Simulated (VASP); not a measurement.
Al$_{2}$O$_{3}$

```cif
data_structure
_symmetry_space_group_name_H-M 'P 1'
_symmetry_Int_Tables_number 1
_cell_length_a 2.6739
_cell_length_b 8.9541
_cell_length_c 7.0450
_cell_angle_alpha 90.000
_cell_angle_beta 90.000
_cell_angle_gamma 90.000
_cell_volume 168.68
loop_
_atom_site_label
_atom_site_type_symbol
_atom_site_fract_x
_atom_site_fract_y
_atom_site_fract_z
_atom_site_occupancy
Al1 Al 0.00000 0.00000 0.00000 1
Al2 Al 0.50000 0.50000 0.00000 1
Al3 Al 0.00000 0.75398 0.25000 1
Al4 Al 0.50000 0.25398 0.25000 1
Al5 Al 0.00000 0.24602 0.75000 1
Al6 Al 0.50000 0.74602 0.75000 1
Al7 Al 0.00000 0.00000 0.50000 1
Al8 Al 0.50000 0.50000 0.50000 1
O1 O 0.00000 0.36680 0.41994 1
O2 O 0.50000 0.86680 0.41994 1
O3 O 0.00000 0.10734 0.25000 1
O4 O 0.50000 0.60734 0.25000 1
O5 O 0.00000 0.63320 0.58006 1
O6 O 0.50000 0.13320 0.58006 1
O7 O 0.00000 0.63320 0.91994 1
O8 O 0.50000 0.13320 0.91994 1
O9 O 0.00000 0.89266 0.75000 1
O10 O 0.50000 0.39266 0.75000 1
O11 O 0.00000 0.36680 0.08006 1
O12 O 0.50000 0.86680 0.08006 1
```

Space group Cmcm; a cell that goes back to a database of computed crystals (as listed there, or changed since), not necessarily the ambient phase; computed pressure about −11 GPa in this cell.

Level of theory: VASP 6.6.1, Kohn-Sham DFT of a periodic cell, LDA, VASP PAW LDA potentials, recommended.

The density is the valence pseudo-density of a PAW calculation; it isn't the true density close to the nuclei.

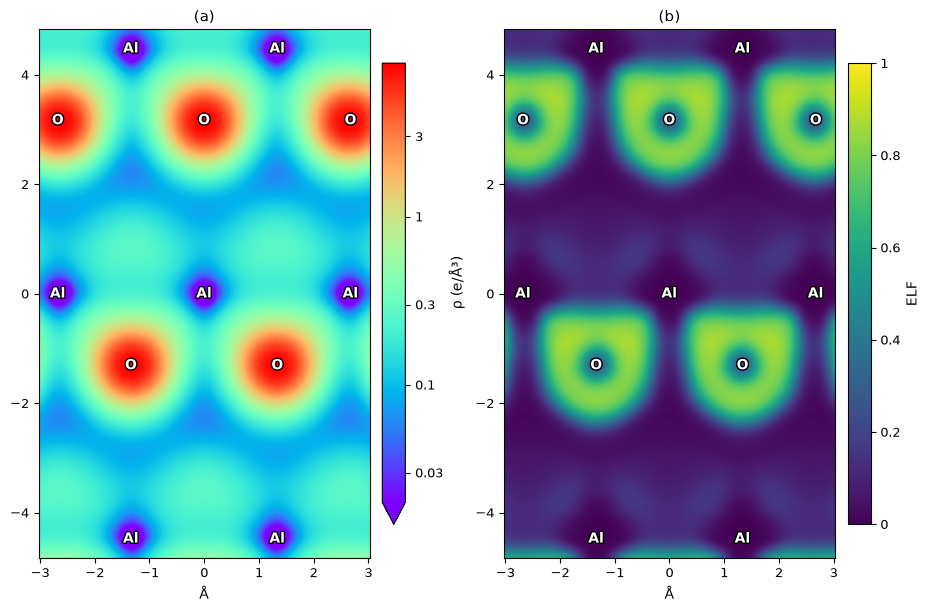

Figure 1. (a) valence charge density (pseudo); (b) ELF on the (001) plane of the conventional cell.

> Read the bonding off the picture.

- The plane passes through Al and O nuclei.
- Al–O (1.87 Å): ρ is about 0.64 e/Å³ halfway; the ELF peaks at about 0.85 in the valence shell of O, 0.7 Å from its nucleus, and is about 0.80 at the midpoint.
- Between the atoms the lowest density in this plane is 0.06 e/Å³.

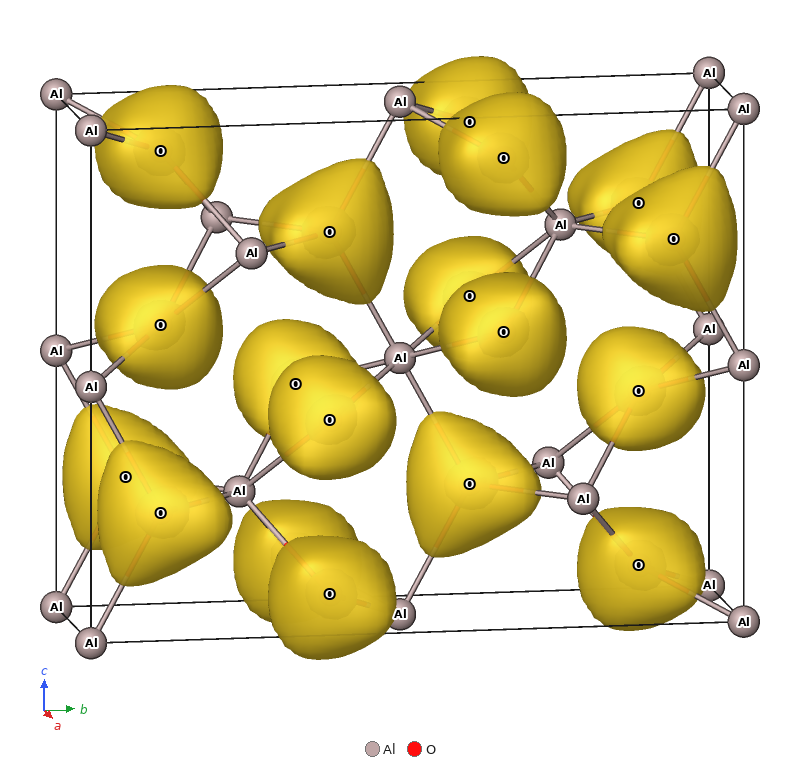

Figure 2. Isosurface of the ELF at 0.7 (yellow), seen slightly off an axis. Only the valence region is drawn (cores and ρ < 0.01 e/Å³ removed). Sticks mark near contacts.

> What do the ELF domains correspond to?

The surface consists of twelve regions on O in which the atom's valence shell and bonds are merged, counted in one cell of 20 atoms. Regions shared between cells count once.


 Al–O (2.01 Å): the ELF peaks at about 0.85 in the valence shell of O, 0.7 Å from its nucleus, and is about 0.80 at the midpoint.

> Metal or insulator at this level of theory?

It is gapped, with a Kohn–Sham gap of 4.2 eV at the computed k-points (the band edges may lie off the mesh, which would make the gap smaller).

Time and hardware: the LDA single point behind this (10 atoms in its input) took 59 s of wall time on one MPI rank of Intel Xeon 6975P-C (Granite Rapids). The command was `mpirun -np 1 vasp_std > vasp.out`. The host was shared with other jobs.
